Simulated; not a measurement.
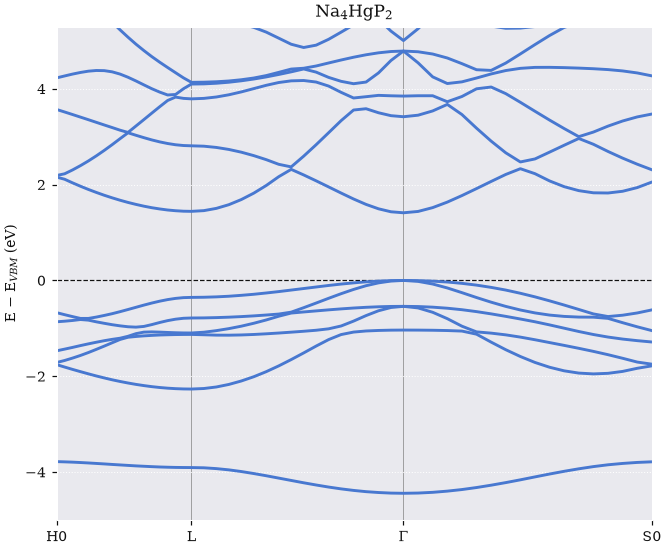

Simulated data, not a measurement (program: the program).

Band structure. Energies are counted from the top of the valence band.

Input of the run:

```
crystal:
  lattice:
    - [5.061539, 0.0, 0.0]
    - [-2.53077, 4.383427, 0.0]
    - [0.0, -2.922281, 8.573013]
  atoms:
    - { symbol: Na, position: [0.2075, 0.415, 0.6225] }
    - { symbol: Na, position: [0.7925, 0.585, 0.3775] }
    - { symbol: Hg, position: [0.0, 0.0, 0.0] }
    - { symbol: P, position: [0.0933, 0.1866, 0.2799] }
    - { symbol: P, position: [0.9067, 0.8134, 0.7201] }
    - { symbol: Na, position: [0.4019, 0.8038, 0.2057] }
    - { symbol: Na, position: [0.5981, 0.1962, 0.7943] }
  symmetry: { tolerance: 0.0003 }
kpoints:
  mp_grid: { grid: [6, 6, 3], shift: [0, 0, 0] }
  band_path:
    path:
      - [0.68603206, -0.37206411, 0.18603206]
      - [0.5, 0.0, 0.0]
      - [0.0, 0.0, 0.0]
      - [0.68603206, -0.34301603, 0.0]
    npoints: 17
magnetization:
  spin_polarized: false
scf:
  occupations: { method: fermi_dirac }
  lower_state_search: "off"
  max_iter: 200
hamiltonian:
  pseudopotentials: { kind: paw }
  xc: r2scan
basis:
  ecutwfc: 500
  fft_grid_basis: typed
output:
  forces: true
  stress: true
  eigenvalues: true
  bader: true
  populations: true
  elf: true
  write_potential: true
  volumetric_format: npy
  dos:
    e_range: [-12, 8]
    de: 0.05
    projected: { site_lists: { Hg: [Hg], Na: [Na], P: [P] } }
checkpoint:
  read: saved_state
```

> Metal, semiconductor or insulator, and what is the gap?

The material is gapped. The gap along this path is 1.41 eV and direct: both edges lie at Γ. Points of the k mesh off the path narrow it to 1.30 eV.

> How much do the top valence band and the lowest conduction band disperse along the path?

The top valence band spans 0.8 eV and the lowest conduction band 0.9 eV.

Spin-orbit coupling is left out, which matters for Hg.

Run time: the run behind this (7 atoms in its input) needed 92 s on one thread (processor not recorded). The program was a development build.
